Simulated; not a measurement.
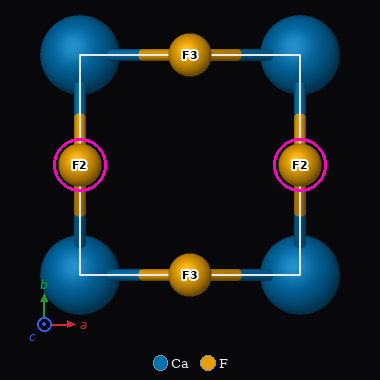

The system is CaF2 (P4/mmm, No. 123; 3 atoms in the cell); the picture shows the reference structure. Atom F2 is moved over a plane while all other atoms and the cell stay fixed (its periodic images move with it) (x along [1 0 0], y along [0 1 0], z along [0 0 1] of the conventional cell). The first coordinate is: shift of F2 along x; the second: shift of F2 along y. Grid: 5 × 5 points; 9 points were computed and 16 follow by symmetry. Points are written as (first, second). All energies are given in eV per cell relative to the lowest grid point. The reference cell is the one listed in the database, not relaxed at this level. Level of theory: DFT r2SCAN, scalar-relativistic, plane waves, PAW. Settings: cutoff 500 eV, k-mesh 6×6×8 in the order of the run's cell vectors, gaussian smearing 0.05 eV, no spin polarisation.

Its coordinates:

```xyz
3
Lattice="3.7496 0.0000 0.0000 0.0000 3.7496 0.0000 0.0000 0.0000 3.0229" Properties=species:S:1:pos:R:3 pbc="T T T"
Ca    0.0000    0.0000    1.5114
F     0.0000    1.8748    0.0000
F     1.8748    0.0000    0.0000
```

Range: shift of F2 along x from −0.450 to 0.450 Å; shift of F2 along y from −0.450 to 0.450 Å.

### What will the energy surface look like?

The lowest grid point is at (0.000 Å, 0.000 Å). It is the only kind of minimum in the scanned range. The highest grid point, (−0.450 Å, −0.450 Å), lies 1.14 eV above the lowest. Near the minimum the well is nearly round, with a curvature of about 4.3 eV/Å².

```csv
"shift of F2 along y ↓, shift of F2 along x →",−0.450,−0.225,0.000,0.225,0.450
0.450,1.14,0.72,0.59,0.72,1.14
0.225,0.58,0.24,0.13,0.24,0.58
0.000,0.42,0.10,0.00,0.10,0.42
−0.225,0.58,0.24,0.13,0.24,0.58
−0.450,1.14,0.72,0.59,0.72,1.14
```

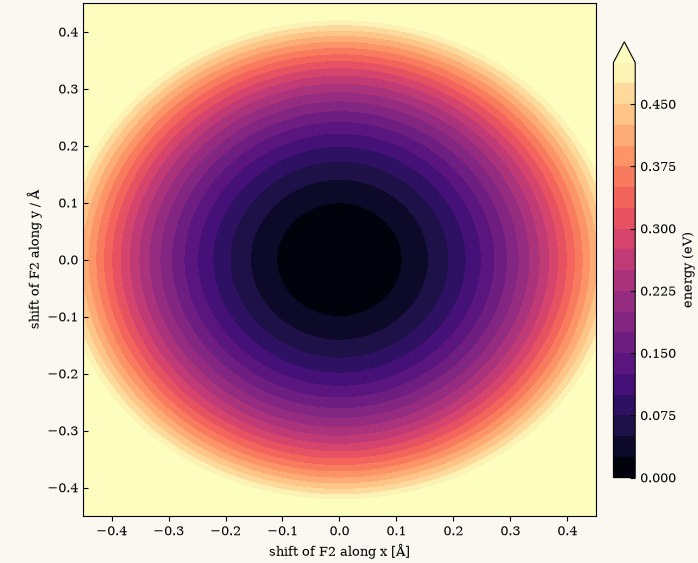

In the figure: filled contours, one colour for all values above the top of the scale. Between grid points the surface is interpolated.
